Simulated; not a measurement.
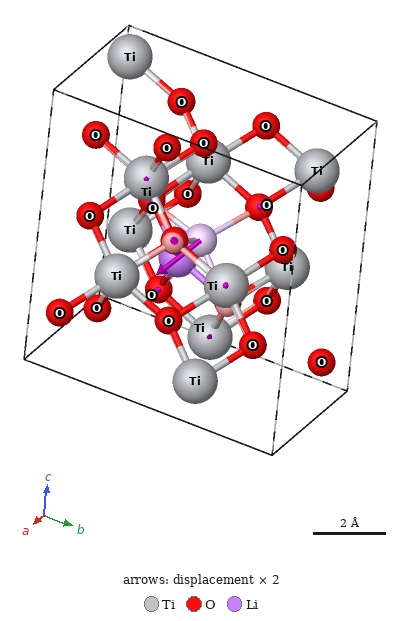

This is a relaxation of a defect cell of composition LiTi10O20. The starting structure is drawn faded, the final one solid; purple arrows show the displacements, magnified 2 times.

The picture is a ball-and-stick view of the cell of the calculation (origin shifted), seen slightly off an axis.

Method: DFT PBE, scalar-relativistic, plane waves, PAW. Settings: plane-wave cutoff 420 eV; k-point mesh 2 × 2 × 2; occupations gaussian; smearing width 0.02 eV; mesh shifted by (0.5, 0.5, 0.5); collinear spin; atoms relaxed in a fixed cell; force threshold 0.03 eV/Å; at most 40 steps.

Describe the change and its energy.

Answer. After 6 accepted moves (7 points after the start) the energy has fallen by 1.019 eV per cell of the calculation. Largest force component: 2.2 eV/Å at the start, 0.019 eV/Å at the end. 1 step only repeated the SCF at the same geometry. The largest move is that of the Li atom, 0.80 Å roughly along [−1 −2 −2]. By element the largest moves are Li 0.80 Å, O 0.12 Å, Ti 0.07 Å. The cell doesn't change. Among the contacts that change: Li–O 2.180 → 2.823 Å, Li–O 2.505 → 1.888 Å, Li–Ti 2.543 → 3.096 Å, Li–Ti 3.011 → 2.746 Å. Bond angles that change, for instance: Ti–O–Li 77.2° → 104.5°, Ti–O–Li 81.9° → 104.4°, Ti–O–Li 125.4° → 104.4°. The program noted that the starting moments weren't kept.

Limits of the set-up: the k-point mesh may be coarse for a cell with partly filled bands; the periodic images lie only 7.7 Å apart, so the values are limited by the cell's size.

The PBE relaxation behind this (31 atoms in its input) needed 2 min of wall time on 8 threads of Arm Neoverse V2, with a peak memory of 2.1 GiB. Launch command: `dft run input.yaml --threads 8 --pin off --max-ram 16384MiB --backend cpu --events-out ev --progress --plain --runs-dir out`. The host was shared, and the program was a development build.
